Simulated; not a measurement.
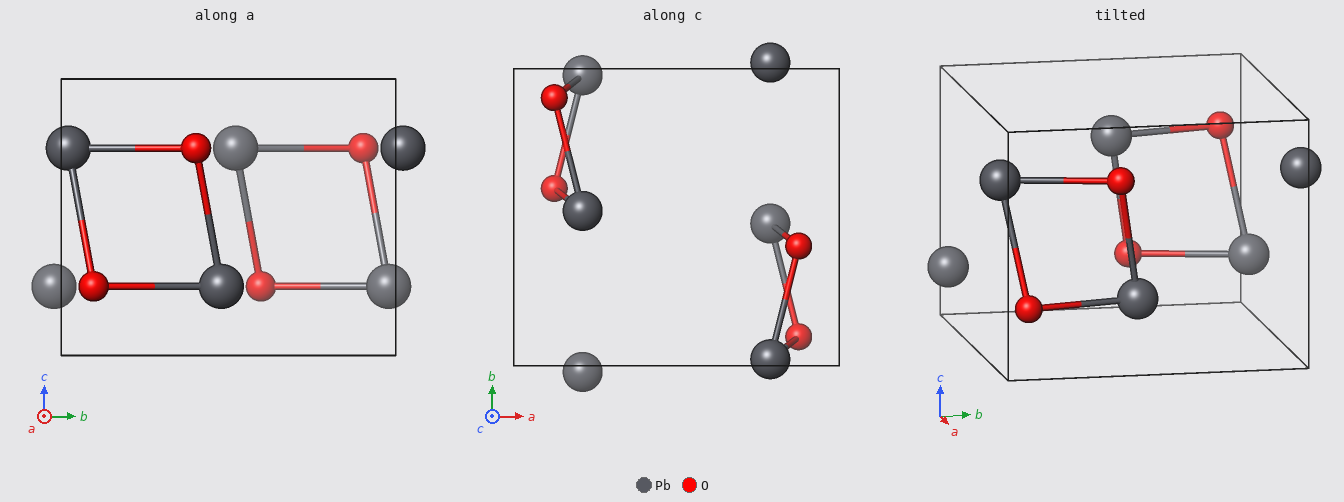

The image is a ball-and-stick drawing of a crystal, viewed along the a axis, along the c axis and slightly off an axis. Atoms at the boundary of the conventional unit cell (the box) are drawn once for each face, edge or corner they touch.

Edges and angles: a = 6.38 Å, b = 5.81 Å, c = 4.80 Å, α = 90.00°, β = 90.00°, γ = 90.00°.

**Find the formula by counting the atoms in the cell.**

PbO. The cell holds 4 Pb, 4 O, counting shared atoms by their share.

**Which of the 230 space groups is it?**

Pbcm (No. 57), with Pb on 4d and O on 4d.

**How do the bonded atoms link up through the crystal?**

The contacts within bonding distance build PbO layers parallel to (100).

Origin of the cell: a structure as deposited in the Crystallography Open Database. The structure drawn was relaxed with DFT PBE, scalar-relativistic, plane waves, PAW.

Timing: a run of the PBE cell relaxation behind this (8 atoms in its input) took 71 s of wall time on 2 threads of Arm Neoverse N1, with a peak memory of 0.63 GiB. The host was shared, and the program was a development build.
